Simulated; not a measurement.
Input

```
crystal:
  lattice:
    - [4.1595504344, 0.0, 0.0]
    - [0.0, 4.1595504344, 0.0]
    - [0.0, 0.0, 4.1595504344]
  atoms:
    - { symbol: Zr, position: [0.0, 0.0, 0.0] }
    - { symbol: Pb, position: [0.524984202, 0.524984202, 0.524984202] }
    - { symbol: O, position: [0.5, 0.0, 0.0] }
    - { symbol: O, position: [0.0, 0.0, 0.5] }
    - { symbol: O, position: [0.0, 0.5, 0.0] }
basis:
  ecutwfc: 500
kpoints:
  mp_grid: { grid: [6, 6, 6] }
hamiltonian:
  xc: r2scan
scf:
  occupations: { method: gaussian, width: 0.05 }
output:
  forces: true
  stress: true
  eigenvalues: true
  write_density: true
  write_potential: true
  elf: true
  volumetric_format: npy
```

Launched as:

```sh
dft run input.yaml --threads 1 --pin off --max-ram 2560MiB --backend cpu --events-out ev --progress --plain --runs-dir out
```

Below, planes, directions and counts refer to the conventional cell (a = 5.88 Å, b = 5.88 Å, c = 7.20 Å, α = 90.00°, β = 90.00°, γ = 120.00°).

Space group R3m; a structure from a database of computed crystals, not necessarily the ambient phase; changed on purpose from its base cell (atom 2 (Pb) moved +0.180 A along Cartesian [1 1 1]); not relaxed (largest force 0.5 eV/Å).

Computed with DFT r2SCAN, scalar-relativistic, plane waves, PAW.

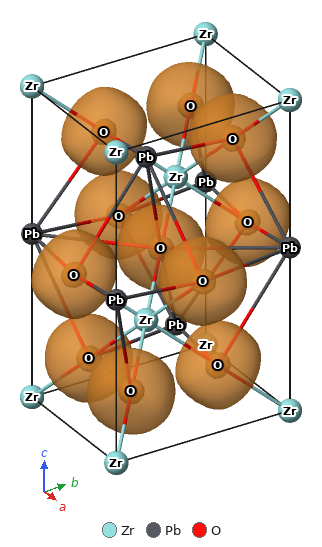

ZrPbO₃. Isosurface of the electron localisation function at 0.6 (orange), seen slightly off an axis. Only the valence region is drawn (cores and ρ < 0.01 e/Å³ removed). Sticks mark near contacts.

Q: Describe the localisation domains.

A: The ELF exceeds this value in nine regions wrapped around O (the valence shell of each), counted in one cell of 15 atoms. Any copies at cell faces, edges or corners count once.

Values along some short contacts:
Zr–O (2.08 Å): the ELF peaks at about 0.85 in the valence shell of O, 0.6 Å from its nucleus, and drops to about 0.20 between the two atoms; no shared electron pair shows on this line. Pb–O (2.80 Å): the ELF is about 0.10 at the midpoint; no localised pair shows between them.

Q: Does the calculation give a band gap?

A: It is gapped, with a Kohn–Sham gap of 2.9 eV at the computed k-points (the band edges may lie off the mesh, which would make the gap smaller).

Run time: the r2SCAN single point behind this (5 atoms in its input) took 4.9 s of wall time on one thread of AMD EPYC 9R45 (Zen 5), with a peak memory of 0.53 GiB. The host was shared, so the time is rough. The program was a development build.
